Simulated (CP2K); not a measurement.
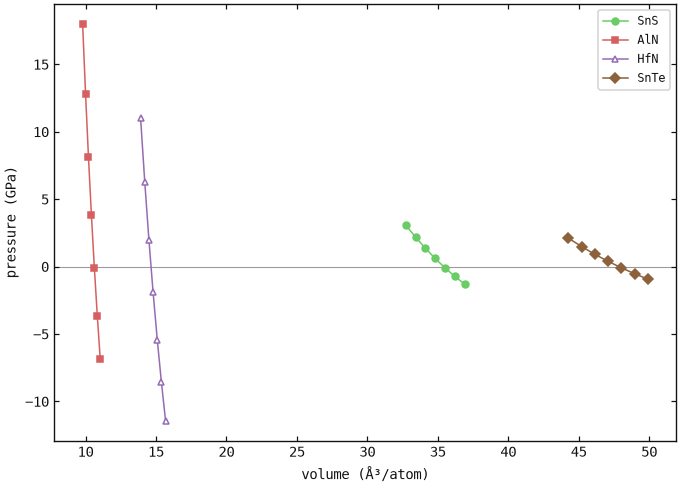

Calculation (CP2K 2026.2): DFT in Gaussian orbitals with a plane-wave density, no spin polarisation; energies at scaled volumes of the given cell, shape and fractions fixed, counted from the fit's minimum, third-order Birch-Murnaghan fit. Level: PBE.

```csv
setting,value
occupations,Fermi–Dirac
smearing width,0.05 eV
potentials,GTH PBE with UZH TZVP basis
density cutoff,6123 eV
```

Figure. Pressure against volume, with one curve for each compound, for AlN, HfN, SnS and SnTe (all in space group F-43m (No. 216)).

Settings that differ: SnS: k mesh 7×7×7; AlN: k mesh 10×10×10; HfN: k mesh 9×9×9; SnTe: k mesh 7×7×7.

The fitted equilibrium volumes, smallest first, are AlN 10.620, HfN 14.645, SnS 35.418, SnTe 47.845 Å³/atom. The fitted bulk moduli, smallest first, are SnTe 23.7, SnS 34.1, AlN 190.9, HfN 192.3 GPa. For SnS, the pressure falls from 3.08 GPa at volume 32.72 Å³/atom to −1.29 GPa at 36.90 Å³/atom, and changes sign near 35.42 Å³/atom. For AlN, the pressure falls from 18.02 GPa at volume 9.79 Å³/atom to −6.85 GPa at 11.04 Å³/atom, and changes sign near 10.62 Å³/atom. For HfN, the pressure falls from 11.04 GPa at volume 13.91 Å³/atom to −11.45 GPa at 15.68 Å³/atom, and changes sign near 14.65 Å³/atom.

Run times: 4 timed runs behind this (PBE equation of state; inputs of 2 atoms) took 79 s to 8.1 min of wall time each, on one thread of various AMD EPYC and Intel Xeon processors. The hosts were shared with other jobs, which can slow a run.
